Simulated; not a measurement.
**What a change does: single-point calculation on MgO**

System: MgO (Fm-3m, 2 atoms in the cell).
Method of run A: DFT PBE, scalar-relativistic, plane waves, PAW, no spin polarisation.

The structure derives from an entry of the Crystallography Open Database. Text and figures count atoms from 1; the logs count them from 0 in places.

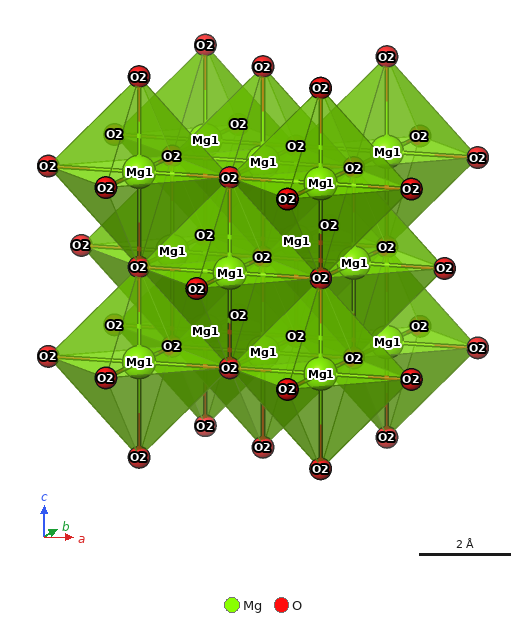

**Figure 1.** The structure as given in the input (polyhedral view of the cell 4 times as large as that of the calculation, set on its symmetry axes, seen slightly off an axis; polyhedra are completed across the faces of the cell; atoms are numbered from 1 in the order of the input).

### Input file, run A
```yaml
crystal:
  lattice:
    - [0.0, 2.1269229054, 2.1269229054]
    - [2.1269229054, 0.0, 2.1269229054]
    - [2.1269229054, 2.1269229054, 0.0]
  atoms:
    - { symbol: Mg, position: [0.0, 0.0, 0.0] }
    - { symbol: O, position: [0.5, 0.5, 0.5] }
basis:
  ecutwfc: 420
kpoints:
  mp_grid: { grid: [10, 10, 10] }
hamiltonian:
  xc: pbe
scf:
  occupations: { method: gaussian, width: 0.05 }
output:
  forces: true
  stress: true
  eigenvalues: true
```

Command:
```bash
dft run input.yaml --threads 1 --pin off --max-ram 2560MiB --backend cpu --events-out ev --progress --plain --runs-dir out
```

Hardware: 1 thread of Arm Neoverse N1, 24 GiB of memory available, shared host.

### Output, shortened to warnings, some set-up lines, iterations and results (run A)
```
Basis set: ecut = 420 eV, 339 PW (Γ), exchange–correlation on 48×48×48 points (8 copies of the dense FFT grid, shifted against one another)
Symmetry: 48 space group operations
k-points: 47 of 1000
Initial density: superposition of atomic densities (neutral atoms: chi_scale 0, normalization atom), corrected by the library's trained network
[...]
SCF iter   1: F=—  HF=-2494.138730 eV  |F-HF|=—  |Δ(HF+E_count)|=         —  Δρ=6.37e-4  dr2=2.87e-5  ethr=1.77e-3  ⟨swp⟩=5.6  Hψ=3225  notcnv=0
SCF iter   2: F=—  HF=-2494.138916 eV  |F-HF|=—  |Δ(HF+E_count)|=   1.86e-4  Δρ=3.17e-4  dr2=6.13e-6  ethr=1.79e-7  ⟨swp⟩=2.7  Hψ=1434  notcnv=0
SCF iter   3: F=—  HF=-2494.138941 eV  |F-HF|=—  |Δ(HF+E_count)|=   2.51e-5  Δρ=1.65e-4  dr2=1.12e-6  ethr=3.83e-8  ⟨swp⟩=2.2  Hψ=712  notcnv=0
SCF iter   4: F=-2494.138956 eV  HF=-2494.138956 eV  |F-HF|=3.56e-8  |Δ(HF+E_count)|=   1.46e-5  Δρ=2.56e-5  dr2=7.44e-8  ethr=7.02e-9  ⟨swp⟩=2.0  Hψ=752  notcnv=0
SCF iter   5: F=-2494.138956 eV  HF=-2494.138956 eV  |F-HF|=6.44e-9  |Δ(HF+E_count)|=   7.77e-9  Δρ=7.51e-6  dr2=7.46e-9  ethr=4.65e-10  ⟨swp⟩=2.0  Hψ=654  notcnv=0
SCF iter   6: F=-2494.138956 eV  HF=-2494.138956 eV  |F-HF|=1.49e-9  |Δ(HF+E_count)|=   1.78e-9  Δρ=3.44e-6  dr2=1.73e-9  ethr=4.66e-11  ⟨swp⟩=2.0  Hψ=1679  notcnv=0
SCF 1 converged in 6 iterations: F = -2494.138956 eV  dr2 = 1.73e-9
SCF converged after 6 iterations
Free energy (F): -2494.138956 eV
Harris-Foulkes:  -2494.138956 eV  (|F-HF|=1.49e-9)
Internal energy: -2494.138956 eV  (E = F + TS)
E sigma→0 (E₀):  -2494.138956 eV
Fermi energy:    10.003839 eV
--- Per-component energies (eV) ---
  E_band       = -298.666078
  E_kinetic    = 255.002987
  E_local      = -1621.013735  (includes V_loc(G=0)·N_el)
  E_nonlocal   = 142.755485
  E_hartree    = 560.982369
  E_xc         = -105.022553
  E_vxc        = -134.565884  (∫ρ·V_xc dr)
  E_paw        = -450.144217  (= ΣΔE_a)
  E_vpaw       = -62.811330  (= ΣTr[D̂ρ^β])
  E_aug_tail   = 0.002471  (compensation charges beyond the density's cutoff)
  E_ewald      = -1276.701763
  E_smearing   = -0.000000  (= −TS)
  E_closure    = 0.000000  (closes the sum)
  Σ components = -2494.138956   (vs F -2494.138956, Δ=0.00e0)
--- Forces (eV/Å), atoms counted from 1 ---
  atom   1  Mg    -0.00000000     0.00000000     0.00000000
  atom   2  O      0.00000000    -0.00000000     0.00000000
  max |Σ_I F_I| component: 1.08e-29 eV/Å
--- Stress (GPa, compression-positive) ---
       -0.002017      -0.000000       0.000000
        0.000000      -0.002017      -0.000000
        0.000000       0.000000      -0.002017
  P = ⅓ Tr σ = -0.0020 GPa (-0.020 kbar)
```

Run B used a changed input.

### The two runs side by side

| quantity | run A | run B |
| --- | --- | --- |
| outcome | converged | converged |
| free energy per atom (eV) | −1247.0695 | −1247.0695 |
| gap on the mesh (eV) | 4.46 | 4.65 |
| pressure (GPa) | 0.00 | 0.00 |
| largest force (eV/Å) | 0.000 | 0.000 |
| SCF iterations | 6 | 6 |
| irreducible k-points | 47 | 110 |
| plane waves at Γ | 339 | 339 |
| wall time (shared host) | 1.4 s | 2.5 s |

Which change of the input explains these differences?

The change (lines with − go, lines with + come):
```diff
-  mp_grid: { grid: [10, 10, 10] }
+  mp_grid: { grid: [10, 10, 10], shift: [0.5, 0.5, 0.5] }
```

The free energy of run B is 0.01 meV per atom lower, which measures how much it depends on this numerical setting. The gap on the mesh goes from 4.46 to 4.65 eV. The number of SCF iterations is the same. The irreducible k-points go from 47 to 110.

### Output, shortened to warnings, some set-up lines, iterations and results (run B)
```
Warning: crystal.symmetry: narrowed to the stabiliser of the k-point mesh — unitary ops 48 → 12; excluded 36 operations that carry a point of the 10×10×10 mesh (shift [0.5, 0.5, 0.5]) off the mesh (the run samples exactly the mesh kpoints.mp_grid names, as under crystal.symmetry.detect: false, and its converged state has the mesh's symmetry, not the crystal's; ε∞, the Born charges and the force …
Basis set: ecut = 420 eV, 339 PW (Γ), exchange–correlation on 48×48×48 points (8 copies of the dense FFT grid, shifted against one another)
Symmetry: 12 space group operations
k-points: 110 of 1000
Initial density: superposition of atomic densities (neutral atoms: chi_scale 0, normalization atom), corrected by the library's trained network
[...]
SCF iter   1: F=—  HF=-2494.138746 eV  |F-HF|=—  |Δ(HF+E_count)|=         —  Δρ=6.64e-4  dr2=3.44e-5  ethr=1.77e-3  ⟨swp⟩=5.6  Hψ=7572  notcnv=0
SCF iter   2: F=—  HF=-2494.138933 eV  |F-HF|=—  |Δ(HF+E_count)|=   1.87e-4  Δρ=3.38e-4  dr2=8.08e-6  ethr=2.15e-7  ⟨swp⟩=2.7  Hψ=3341  notcnv=0
SCF iter   3: F=—  HF=-2494.138955 eV  |F-HF|=—  |Δ(HF+E_count)|=   2.27e-5  Δρ=1.82e-4  dr2=1.67e-6  ethr=5.05e-8  ⟨swp⟩=2.0  Hψ=1714  notcnv=0
SCF iter   4: F=—  HF=-2494.138972 eV  |F-HF|=—  |Δ(HF+E_count)|=   1.62e-5  Δρ=3.20e-5  dr2=1.19e-7  ethr=1.05e-8  ⟨swp⟩=2.0  Hψ=1760  notcnv=0
SCF iter   5: F=-2494.138972 eV  HF=-2494.138972 eV  |F-HF|=1.12e-8  |Δ(HF+E_count)|=   1.18e-9  Δρ=9.78e-6  dr2=1.30e-8  ethr=7.45e-10  ⟨swp⟩=2.0  Hψ=1509  notcnv=0
SCF iter   6: F=-2494.138972 eV  HF=-2494.138972 eV  |F-HF|=2.69e-9  |Δ(HF+E_count)|=   3.04e-9  Δρ=4.58e-6  dr2=3.13e-9  ethr=8.09e-11  ⟨swp⟩=2.0  Hψ=3963  notcnv=0
SCF 1 converged in 6 iterations: F = -2494.138972 eV  dr2 = 3.13e-9
SCF converged after 6 iterations
Free energy (F): -2494.138972 eV
Harris-Foulkes:  -2494.138972 eV  (|F-HF|=2.69e-9)
Internal energy: -2494.138972 eV  (E = F + TS)
E sigma→0 (E₀):  -2494.138972 eV
Fermi energy:    10.083715 eV
--- Per-component energies (eV) ---
  E_band       = -298.666166
  E_kinetic    = 255.002709
  E_local      = -1621.014088  (includes V_loc(G=0)·N_el)
  E_nonlocal   = 142.755902
  E_hartree    = 560.982598
  E_xc         = -105.022478
  E_vxc        = -134.565784  (∫ρ·V_xc dr)
  E_paw        = -450.144324  (= ΣΔE_a)
  E_vpaw       = -62.811458  (= ΣTr[D̂ρ^β])
  E_aug_tail   = 0.002471  (compensation charges beyond the density's cutoff)
  E_ewald      = -1276.701763
  E_smearing   = -0.000000  (= −TS)
  E_closure    = 0.000000  (closes the sum)
  Σ components = -2494.138972   (vs F -2494.138972, Δ=0.00e0)
--- Forces (eV/Å), atoms counted from 1 ---
  atom   1  Mg    -0.00000000     0.00000000    -0.00000000
  atom   2  O      0.00000000     0.00000000     0.00000000
  max |Σ_I F_I| component: 8.02e-30 eV/Å
--- Stress (GPa, compression-positive) ---
       -0.004330      -0.000736      -0.000736
       -0.000736      -0.004330      -0.000736
       -0.000736      -0.000736      -0.004330
  P = ⅓ Tr σ = -0.0043 GPa (-0.043 kbar)
```

For run B: Warnings: the k-point mesh lowers the symmetry that the run can use.
